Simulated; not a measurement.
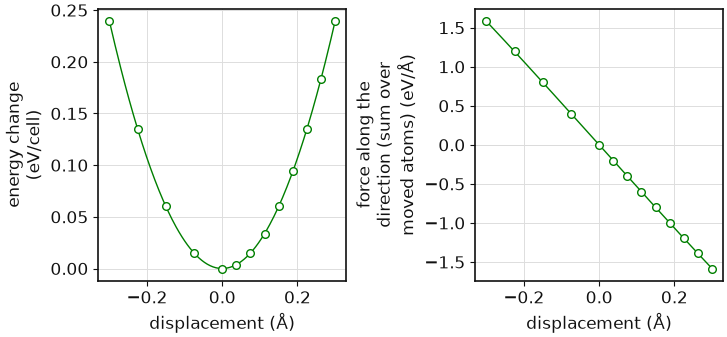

The plot gives the computed energy change and force along the direction (sum over moved atoms) against displacement for ScAl, space group Pm-3m (No. 221).

Starting cell:
```yaml
crystal:
  lattice:
    - [3.37035, 0.00000, 0.00000]
    - [0.00000, 3.37035, 0.00000]
    - [0.00000, 0.00000, 3.37035]
  atoms:
    - { symbol: Sc, position: [0.50000, 0.50000, 0.50000] }
    - { symbol: Al, position: [0.00000, 0.00000, 0.00000] }
```

Method: all atoms of one element of a crystal moved along a line, all else fixed, by plane-wave density functional theory with PAW datasets, free energies less that of the undisturbed cell; scalar-relativistic. Level: r2SCAN, no spin polarisation.

wave cutoff 500 eV; k mesh 14×14×14; occupations Gaussian; smearing width 0.15 eV; k shift (0, 0, 0) (mesh steps); start as given; moved element Al; direction (1, 0, 0) (Cartesian unit vector).

The points at displacement −0.225, −0.075, 0.15 and 0.3 follow from computed ones by symmetry.

**Does the undistorted structure sit at the bottom of the curve?**

Yes: the energy rises on both sides of the starting structure, which is therefore a minimum along this path.

**Read off the course of the force along the direction (sum over moved atoms).**

It falls from 1.58 eV/Å at displacement −0.3000 Å to −1.58 eV/Å at 0.3000 Å, and changes sign near 0.000 Å.

Keep in mind: reference crystal is not relaxed.

The computed values:

```tsv
displacement (Å)	energy change (eV/cell)	force along the direction (sum over moved atoms) (eV/Å)
-0.3000	0.2393	1.58
-0.2250	0.1350	1.20
-0.1500	0.0601	0.80
-0.0750	0.0150	0.40
0.0000	0.0000	0.00
0.0375	0.0038	-0.20
0.0750	0.0150	-0.40
0.1125	0.0338	-0.60
0.1500	0.0601	-0.80
0.1875	0.0939	-1.00
0.2250	0.1350	-1.20
0.2625	0.1835	-1.39
0.3000	0.2393	-1.58
```

Run times: 9 of the runs behind this (r2SCAN single point; inputs of 2 atoms) took 25 to 53 s of wall time each (median 44 s), on one thread of Intel Xeon at 2.5 GHz (Skylake/Cascade Lake). Launch command: `dft run input.yaml --threads 1 --pin off --max-ram 2560MiB --backend cpu --events-out ev --progress --plain --runs-dir out`. The hosts were shared, and the program was a development build.
